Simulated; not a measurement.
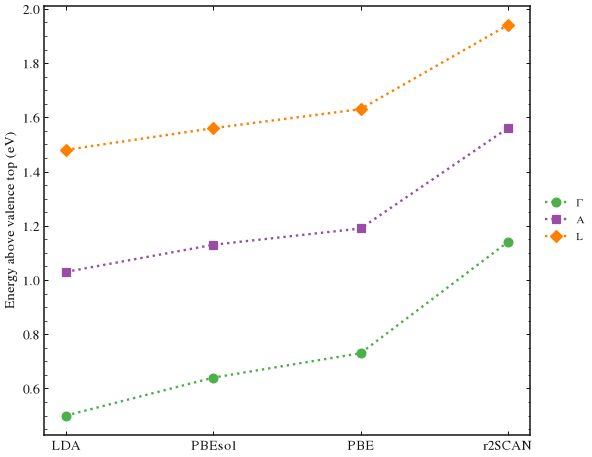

Lowest conduction level at each named k point, counted from the valence-band top at Γ, by several methods on one cell of InSe, space group P-6m2 (No. 187), 8 atoms in the cell; a = 4.047 Å, c = 18.052 Å (hexagonal axes). All runs are without spin-orbit coupling and carry no moments.

| method | program | Γ (eV) | A (eV) | L (eV) |
| --- | --- | --- | --- | --- |
| LDA | unnamed code | 0.50 | 1.03 | 1.48 |
| PBEsol | unnamed code | 0.64 | 1.13 | 1.56 |
| PBE | unnamed code | 0.73 | 1.19 | 1.63 |
| r2SCAN | unnamed code | 1.14 | 1.56 | 1.94 |

One method is left out: HSE06. Predict its row. It was run as: HSE06, built-in PAW, 6×6×2 k mesh, 420 eV cutoff, Fermi-Dirac smearing of 0.05 eV.

Answer. Exact exchange opens the gap over the semilocal values shown, the highest of which is 1.14 eV (r2SCAN) at Γ. HSE06 gives 1.47 eV at Γ, 1.90 eV at A and 2.29 eV at L, which is +0.74 eV from PBE at Γ.

Does HSE06 shift these levels rigidly from PBE?

Answer. The shifts are +0.74 eV at Γ, +0.71 eV at A and +0.66 eV at L, and at points that aren't plotted +0.60 eV (M): over the named points that both runs hold, a spread of 0.14 eV on a mean of 0.68 eV, so one shift describes them only roughly.

How do the methods rank at Γ?

Answer. From low to high: LDA 0.50, PBEsol 0.64, PBE 0.73, r2SCAN 1.14, HSE06 1.47 eV.

Settings. LDA: built-in PAW, 8×8×2 k mesh, 420 eV cutoff, Fermi-Dirac smearing of 0.05 eV. PBEsol: built-in PAW, 8×8×2 k mesh, 420 eV cutoff, Fermi-Dirac smearing of 0.05 eV. PBE: built-in PAW, 8×8×2 k mesh, 420 eV cutoff, Gaussian smearing of 0.011 eV. r2SCAN: built-in PAW, 8×8×2 k mesh, 500 eV cutoff, Fermi-Dirac smearing of 0.05 eV.

Spin-orbit coupling is left out, which matters for In and Se. Most measured crystals of this composition in the Crystallography Open Database have another space group (No. 160). LDA, PBEsol, r2SCAN and HSE06: the PAW data sets were made with another functional. LDA, GGA and most meta-GGA functionals understate gaps.

Wall time of the runs with 8 atoms in the input: PBE single point, 12 s on 4 threads; r2SCAN band structure, 24 s on 4 threads; PBEsol band structure, 25 s on 4 threads; LDA band structure, 68 s on 4 threads; HSE06 band structure, 5.7 min on one NVIDIA H100 GPU, with 2 threads. They ran on 2 to 4 threads of various AMD EPYC, Arm Neoverse and Intel Xeon processors, plus one NVIDIA H100 GPU for one of the runs. The times give a sense of scale, and aren't a controlled comparison. The hosts were shared, so the times are rough. The program was a development build.
